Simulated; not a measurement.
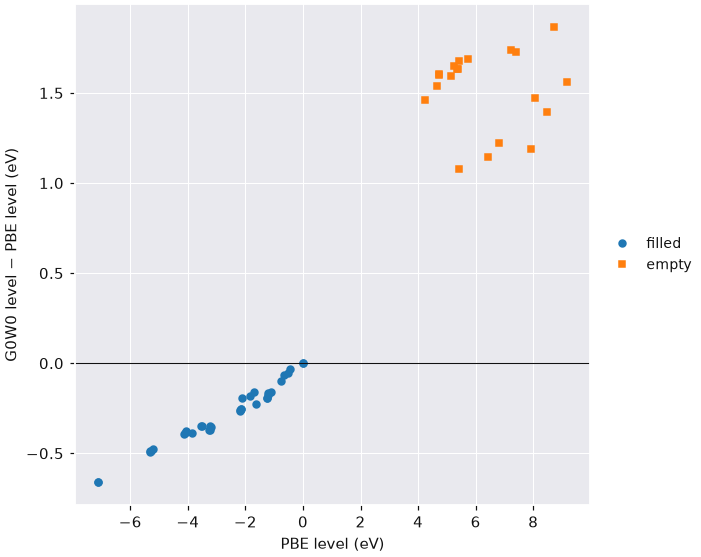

Change of each level from PBE to G0W0 against its PBE energy, both sets counted from their own valence top.

System: BN, space group R3m, 2 atoms in the primitive cell, relaxed with r2SCAN+rVV10; a = 2.500 Å, c = 9.760 Å (hexagonal axes). Starting point: PBE, built-in PAW set, no spin polarisation, no spin-orbit coupling, 6×6×6 k mesh, 420 eV cutoff, fixed occupations. Many-body step: G0W0 with empty bands 52, screening cutoff 120 eV and frequency treatment contour deformation.

What does G0W0 do to the gap?

Over the k points that were corrected, the smallest gap goes from 4.23 eV in PBE ((0.00, 0.33, −0.33) to F) to 5.69 eV in G0W0 ((0.00, 0.33, −0.33) to F), a change of +1.46 eV (+35 %).

Is the correction a rigid shift of the empty levels?

Counted from the valence top, the lowest empty level moves by +1.61 eV at (0.00, 0.33, −0.33), +1.46 eV at F and +1.63 eV at L; over the 18 points that were corrected the shifts run from +1.07 to +1.93 eV: a spread of 0.86 eV on a mean of 1.53 eV, so one scissor shift doesn't describe this level. Only two empty levels a point were corrected, so a higher one could drop under them. The top filled level also moves against the valence top, by −0.27 eV at (0.33, −0.50, −0.50).

Is the valence band stretched or squeezed?

Down to 7.1 eV under the top, the filled levels drop by about 0.09 eV more for each eV of depth, so the valence band is stretched by about 9 %.

| k point | PBE direct gap (eV) | G0W0 direct gap (eV) |
| --- | --- | --- |
| (0.00, 0.33, −0.33) | 4.71 | 6.32 |
| F | 5.45 | 7.09 |
| L | 5.89 | 7.58 |

The k mesh is coarse (spacing up to 0.50 Å⁻¹), so the values aren't converged. The usual form of BN is layered hexagonal. Bands, cutoffs and mesh are finite, so these values aren't at the basis limit.

The run behind this (2 atoms in its input) took 23 s on 2 threads of Arm Neoverse V2, with a peak memory of 0.28 GiB. Launch command: `dft run input.yaml --threads 2 --pin off --max-ram 2211MiB --backend cpu --events-out ev --progress --plain --runs-dir out`. The host was shared with other jobs. The program was a development build.
